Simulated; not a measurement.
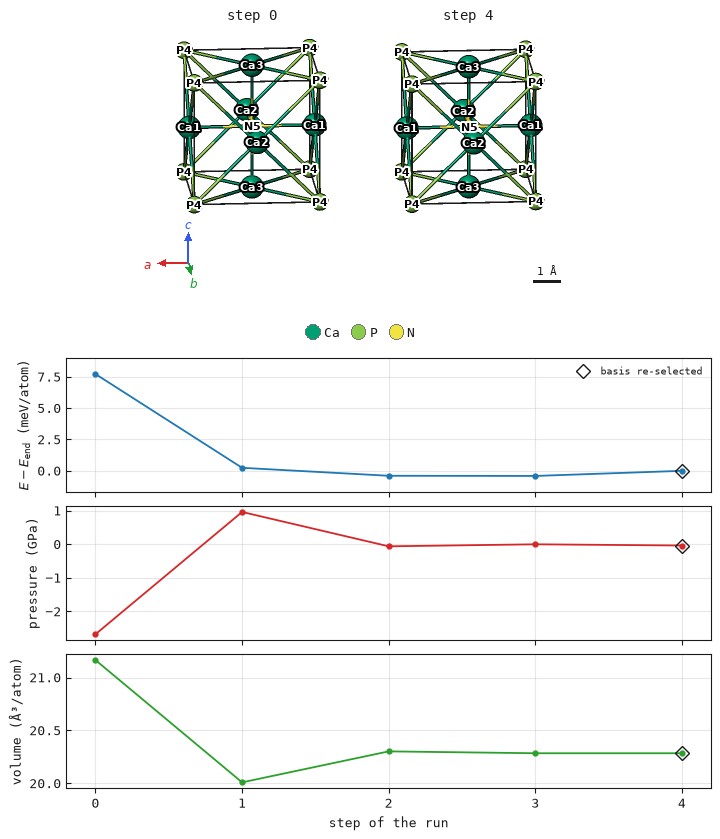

First and last geometry of a relaxation of solid Ca3PN (set up in Pm-3m), with the history of the run. A ball-and-stick model of the cell of the calculation, seen from a free direction.

Computed with DFT PBEsol, scalar-relativistic, plane waves, PAW.

Input
```yaml
crystal:
  lattice:
    - [4.73, 0.0, 0.0]
    - [0.0, 4.73, 0.0]
    - [0.0, 0.0, 4.73]
  atoms:
    - { symbol: Ca, position: [0.0, 0.5, 0.5] }
    - { symbol: Ca, position: [0.5, 0.0, 0.5] }
    - { symbol: Ca, position: [0.5, 0.5, 0.0] }
    - { symbol: P, position: [0.0, 0.0, 0.0] }
    - { symbol: "N", position: [0.5, 0.5, 0.5] }
basis:
  ecutwfc: 420
kpoints:
  mp_grid: { grid: [6, 6, 6] }
hamiltonian:
  xc: pbesol
scf:
  occupations: { method: gaussian, width: 0.02 }
output:
  forces: true
  stress: true
  eigenvalues: true
  write_density: true
  write_potential: true
  elf: true
  volumetric_format: npy
relax:
  adjacent_minimum: "off"
  f_tol: 0.005
  max_steps: 80
  cell: { stress_tol: 0.05 }
```

Run as
```bash
dft run input.yaml --threads 4 --pin off --max-ram 9216MiB --backend cpu --events-out ev --progress --plain --runs-dir out
```

Question: Read the history and describe the run.

Answer: It converged. No atom moves by more than 0.005 Å relative to the cell. Cell: a = b = c 4.730 → 4.664 Å (−1.4 %). Volume −4.2 %. Among the contacts that change: Ca1–Ca2 3.345 → 3.298 Å, Ca1–P4 3.345 → 3.298 Å, Ca1–N5 2.365 → 2.332 Å. The space group stays Pm-3m (No. 221). Over 3 accepted moves (4 points after the start) the energy falls by 7.7 meV per atom. All forces vanish by symmetry, so only the cell relaxes. Pressure: −2.68 GPa at the start and −0.04 GPa at the end. The SCF was repeated once at an unchanged geometry on a basis and grid sized afresh for the cell, which shifted the energy by 0.4 meV per atom at most. Cost: 4.8 s on 4 threads of Arm Neoverse V1 (shared host), peak memory 0.41 GiB.
